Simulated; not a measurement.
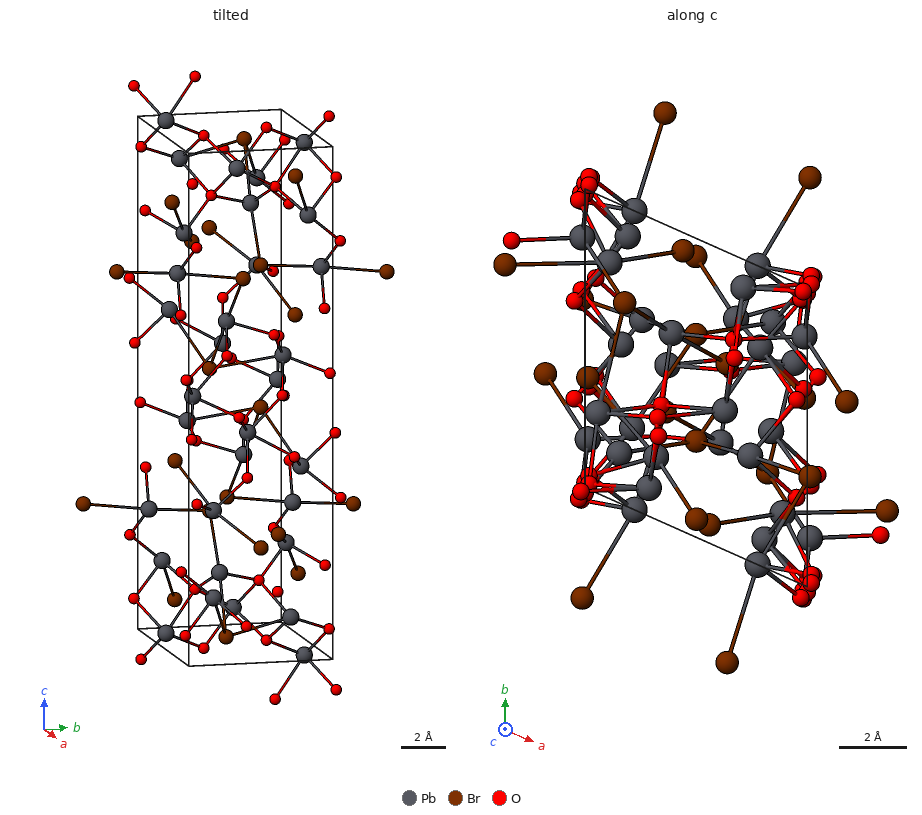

Structure drawing (ball-and-stick), viewed slightly off an axis and along the c axis. One unit cell is framed, with atoms on its boundary repeated. A few atoms beyond the faces are included.

Describe the crystal.

The compound is Pb13Br6O10. It is base-centred monoclinic, space group C2/c (No. 15). Counting shared atoms by their share gives 26 Pb, 12 Br, 20 O, or 58 atoms. Numbers of contacts at bonding distance: Pb 4, Br 1 to 3 (mean 2.3) and O 3 to 4 (mean 3.8).

The structure was taken from a structure listed in the Materials Project. Earlier steps of the study may have refined or changed the cell and positions. The program was used for an electronic-structure calculation on it.

The run behind this (58 atoms in its input) took 3.5 min on one thread of Intel Xeon 6975P-C (Granite Rapids), with a peak memory of 2.9 GiB. The host was shared, so the time is rough. The program was a development build.
